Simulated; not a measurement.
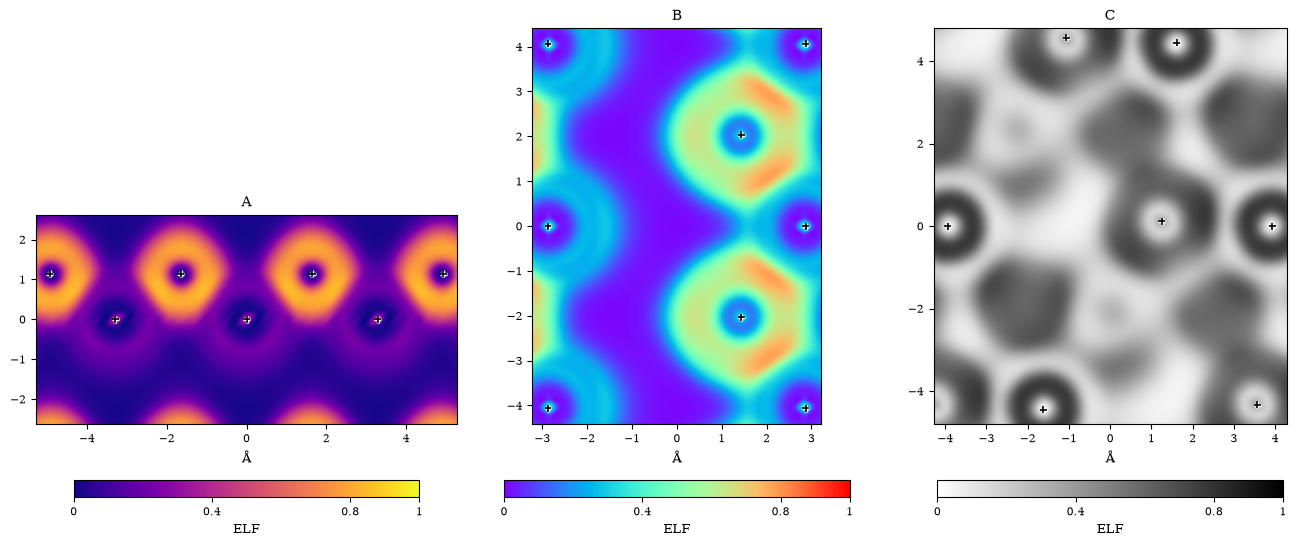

The electron localisation function of 3 systems, each on a plane through atoms (crosses mark nuclei in the plane).

Level of theory: DFT PBE, scalar-relativistic, plane waves, PAW.

System 1: GaAs, the (101) plane of the conventional cell. Space group F-43m.

```xyz
8
Lattice="5.7454 0.0000 0.0000 0.0000 0.0000 -5.7454 0.0000 5.7454 0.0000" Properties=species:S:1:pos:R:3 pbc="T T T"
Ga    2.8727    0.0000   -2.8727
Ga    0.0000    2.8727   -2.8727
Ga    0.0000    0.0000    0.0000
Ga    2.8727    2.8727    0.0000
As    4.3090    1.4363   -4.3090
As    1.4363    4.3090   -4.3090
As    1.4363    1.4363   -1.4363
As    4.3090    4.3090   -1.4363
```

System 2: NbAs2, the (110) plane of the conventional cell. Space group C2/m.

System 3: GaN, the (100) plane of the conventional cell. Space group Imm2; a structure from a database of computed crystals, not necessarily the ambient phase; changed on purpose from its base cell (strain +0.0450 x Voigt [0, 0, 0, 1, 0, 0], atoms carried along); not relaxed (largest force 0.3 eV/Å).

```yaml
crystal:
  lattice:
    - [0.00000, 2.22307, -2.22307]
    - [0.00000, -2.32541, -2.32541]
    - [-4.54848, 0.00000, 0.00000]
  atoms:
    - { symbol: Ga, position: [0.50000, 0.50000, 0.50000] }
    - { symbol: Ga, position: [0.00000, 0.00000, 0.00000] }
    - { symbol: N, position: [0.00000, 0.50000, 0.25000] }
    - { symbol: N, position: [0.50000, 0.00000, 0.75000] }
```

Which map belongs to which system?

Panel A is system 3, GaN: the plane holds Ga and N. Ga–N (2.00 Å): the ELF peaks at about 0.85 in the valence shell of N, 0.7 Å from its nucleus, and is about 0.45 at the midpoint. Panel B is system 1, GaAs: the plane holds Ga and As. Ga–As (2.49 Å): the ELF peaks at about 0.80 between the atoms (a covalent bond). Panel C is system 2, NbAs2: the plane holds Nb and As. Nb–As (2.69 Å): the ELF is about 0.55 at the midpoint.

Wall time of the runs: PBE single point (2 atoms), 3.3 s on one thread; PBE cell relaxation (2 runs, 2 to 6 atoms), 33 to 90 s each on 1 to 2 threads. They ran on Arm Neoverse V2 or Intel Xeon 6975P-C (Granite Rapids). Launch command of the longest: `dft run input.yaml --threads 2 --pin off --max-ram 5120MiB --backend cpu --events-out ev --progress --plain --runs-dir out`. This isn't a like-for-like benchmark. The hosts were shared, so the times are rough. The program was a development build.
